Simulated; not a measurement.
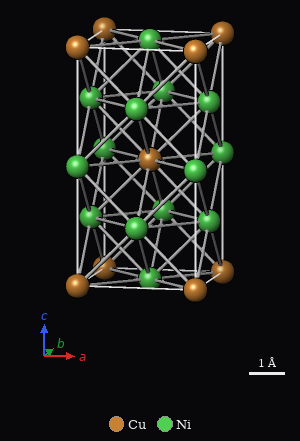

Normal modes of crystalline CuNi$_{3}$, space group I4/mmm (No. 139), at the zone centre. The picture is a ball-and-stick view of the conventional cell (2 times the calculation's cell), seen slightly off an axis. Lengths and directions refer to the drawn axes.

The calculation used DFT PBE, scalar-relativistic, plane waves, PAW. Settings: plane-wave cutoff 420 eV; k-point mesh 18 × 18 × 18; occupations gaussian; smearing width 0.2 eV; collinear spin.

The frequencies depend somewhat on the k-mesh and the smearing.

Which optical modes does it have, at what frequencies, and is it stable there?

Answer. The calculation's cell holds 4 atoms, so there are 9 optical modes, in 6 levels. The optical modes span 2A₂u + 2E_u + B₁g + E_g. No level is unstable.

| level | symmetry | frequency (cm⁻¹) | activity |
| --- | --- | --- | --- |
| 1 | A₂u | 196 | infrared-active |
| 2 | E_u | 202 | infrared-active |
| 3 | B₁g | 208 | Raman-active |
| 4 | E_g | 235 | Raman-active |
| 5 | E_u | 245 | infrared-active |
| 6 | A₂u | 278 | infrared-active |

In this calculation the crystal has no gap, so free carriers would screen its infrared response.

The modes drawn as arrows (one member of each degenerate set):

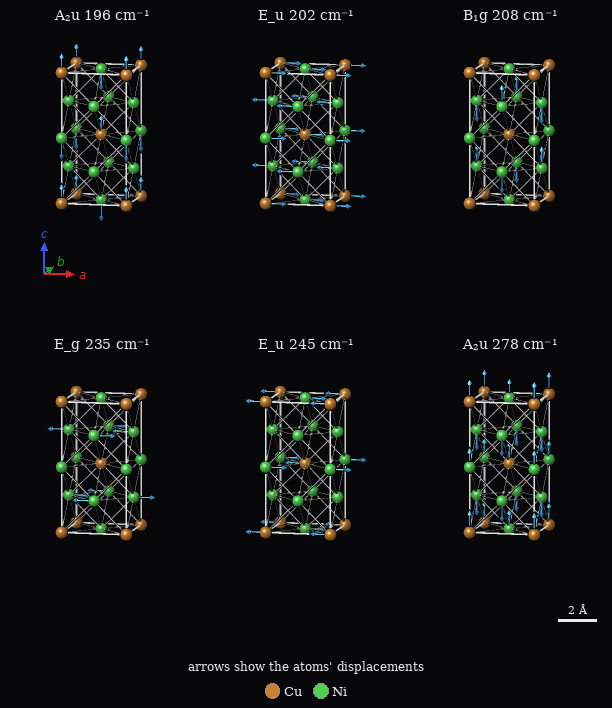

Timing: a run of the PBE phonon calculation behind this needed 35 min on 4 threads of Arm Neoverse V1, with a peak memory of 5.4 GiB. Command: `dft run input.yaml --threads 4 --pin off --max-ram 8192MiB --backend cpu --events-out ev --progress --plain --runs-dir out`. The host was shared, and the program was a development build.
